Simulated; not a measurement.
Start from this file.

```cif
data_structure
_symmetry_space_group_name_H-M 'P 1'
_symmetry_Int_Tables_number 1
_cell_length_a 3.7151
_cell_length_b 3.7151
_cell_length_c 3.7151
_cell_angle_alpha 90.000
_cell_angle_beta 90.000
_cell_angle_gamma 90.000
_cell_volume 51.28
loop_
_atom_site_label
_atom_site_type_symbol
_atom_site_fract_x
_atom_site_fract_y
_atom_site_fract_z
_atom_site_occupancy
Ir1 Ir 0.00000 0.00000 0.00000 1
Ir2 Ir 0.00000 0.50000 0.50000 1
Ir3 Ir 0.50000 0.00000 0.50000 1
Ir4 Ir 0.50000 0.50000 0.00000 1
```

What does this file describe?

The element is iridium. The symmetry is that of Fm-3m (No. 225), on a face-centred cubic lattice. This arrangement goes by the name face-centred cubic (Cu type). The cell holds four atoms. The neighbours of Ir are twelve Ir in a cuboctahedral arrangement at 2.63 Å. The bonds build a three-dimensional framework.

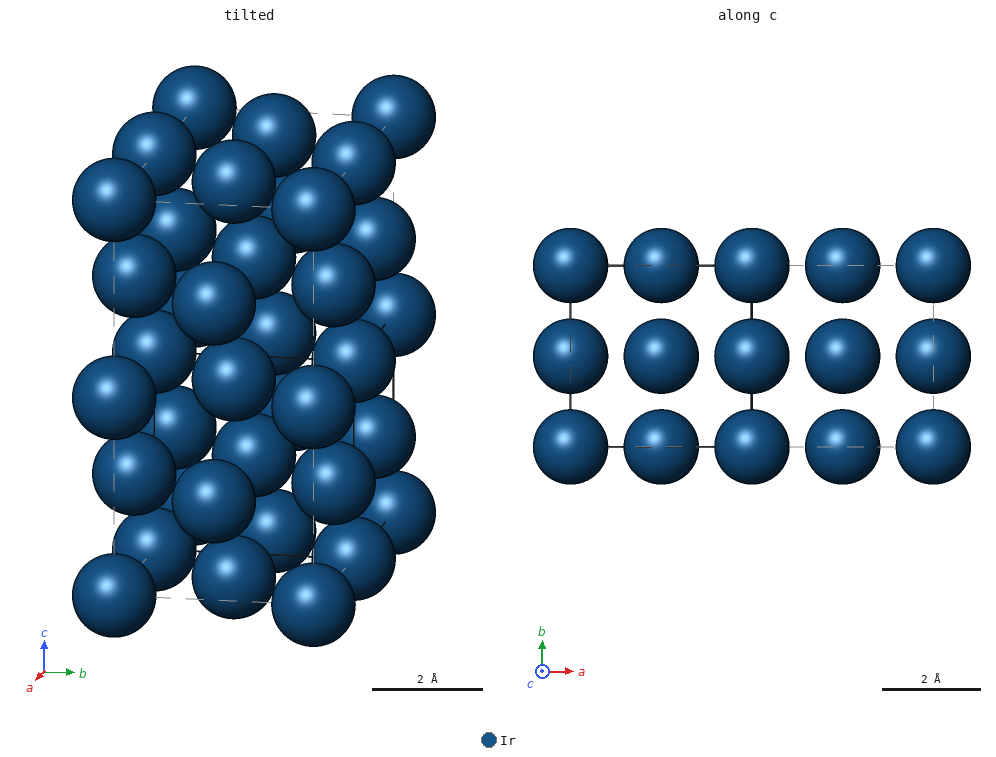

Crystal structure, spheres-only style, seen slightly off an axis and along the c axis. The solid box is one conventional unit cell, and 2×1×2 cells are shown. Colours: iridium blue.

Origin of the cell: a structure listed in the Materials Project. It was relaxed with DFT r2SCAN, scalar-relativistic, plane waves, PAW under a constraint or pressure on the cell, so some stress remains.

At this level of theory the cell isn't at rest (compressed, at 50 GPa), so its distances can differ from those at equilibrium, the more so the softer the solid.

Run time: the run behind this took 25 s of wall time on one thread of Intel Xeon Platinum 8259CL (Skylake/Cascade Lake), with a peak memory of 0.42 GiB. Command: `dft run input.yaml --threads 1 --pin off --max-ram 2560MiB --backend cpu --events-out ev --progress --plain --runs-dir out`. The host was shared with other jobs. The program was a development build.
